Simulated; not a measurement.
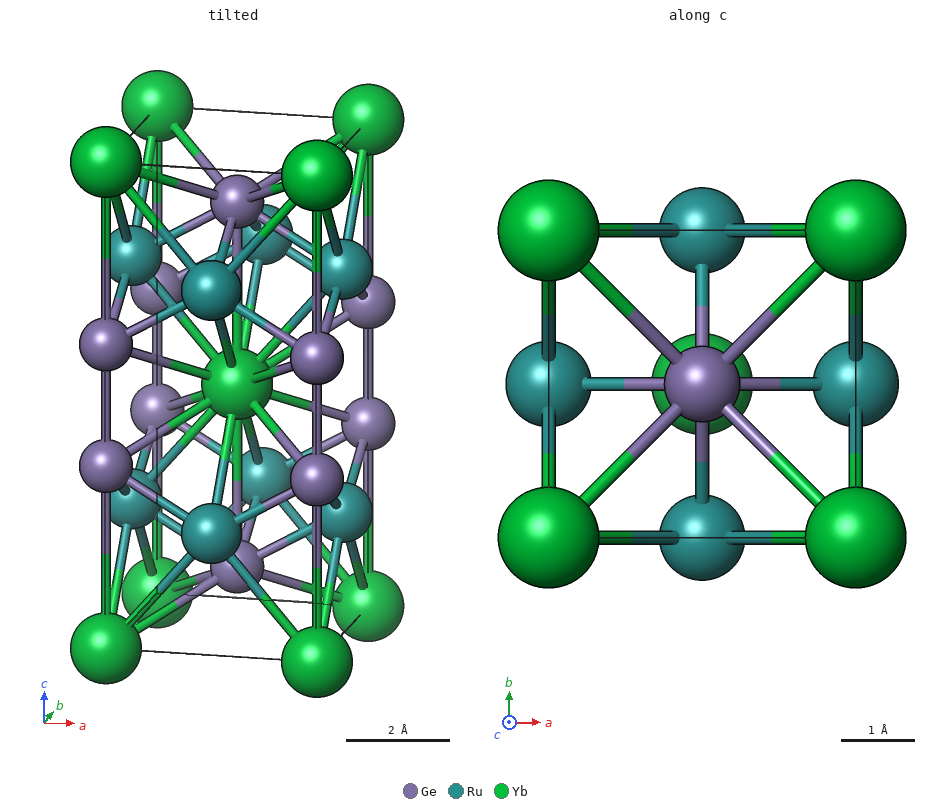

Crystal structure, ball-and-stick style, seen slightly off an axis and along the c axis. The conventional unit cell is drawn as a box. Cell: a = 4.25 Å, b = 4.25 Å, c = 9.88 Å, α = 90.00°, β = 90.00°, γ = 90.00°.

Shown is a structure as deposited in the Crystallography Open Database, scaled to 103.5 % of the listed volume, as it stood before any relaxation. It was run through an electronic-structure code as a DFT input.

Q: Characterise what is shown.

A: The structure is one of YbGe2Ru2. The structure has I4/mmm (No. 139) symmetry and a body-centred tetragonal lattice. Structure type: ThCr₂Si₂ type. In the cell are 2 Yb, 4 Ge, 4 Ru, which makes 2 formula units. Ge is linked to five Yb, four Ru and one Ge (about 3.2 to 3.7 Å to Yb, 2.5 Å to Ru, 2.5 Å to Ge). The Yb atoms are each bonded to ten Ge and eight Ru (about 3.2 to 3.7 Å to Ge, 3.3 Å to Ru). Not all metal-metal contacts are counted. The bonds build a three-dimensional framework.

Calculation details: DFT, PAW plane waves, r2SCAN+U, spin-orbit; cutoff 500 eV, k-points about 0.32 Å⁻¹ apart, Fermi-Dirac smearing of 0.038 eV, U_eff = 2.41 eV on Ru d, no moments seeded, so the run stays non-magnetic, spinor wavefunctions.

Q: Is the electronic structure metallic or gapped?

A: A metal: bands cross the Fermi level.

Q: What net charge does each kind of atom have (Bader)?

A: Yb +1.58 e; Ge -0.13 e; Ru -0.65 e.

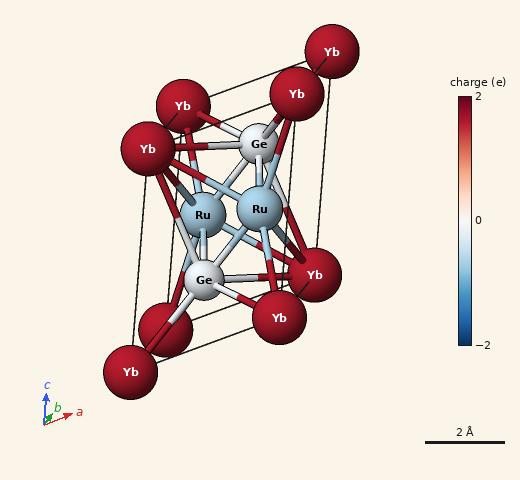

The atoms coloured by those charges. The run's cell of 5 atoms is drawn, so axes and origin can differ from the first picture.

Q: Do the forces and the stress vanish for this geometry?

A: No. The largest force is 1.32 eV/Å, on Ge. The pressure is -3.9 GPa, so the cell would contract.

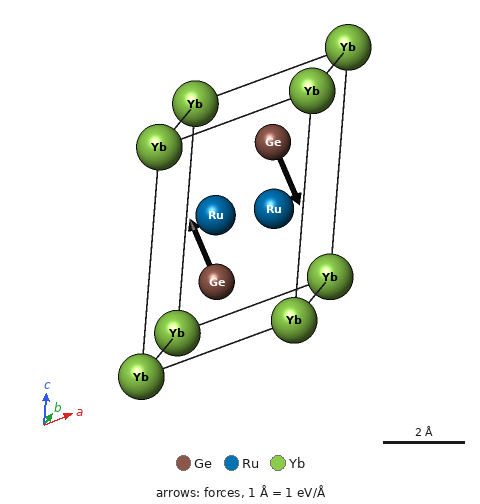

The forces as arrows. The run's cell of 5 atoms is drawn, so axes and origin can differ from the first picture.

Cost: the run behind this (5 atoms in its input) took 6 min (wall time) on 2 threads (processor not recorded). The program was a development build.
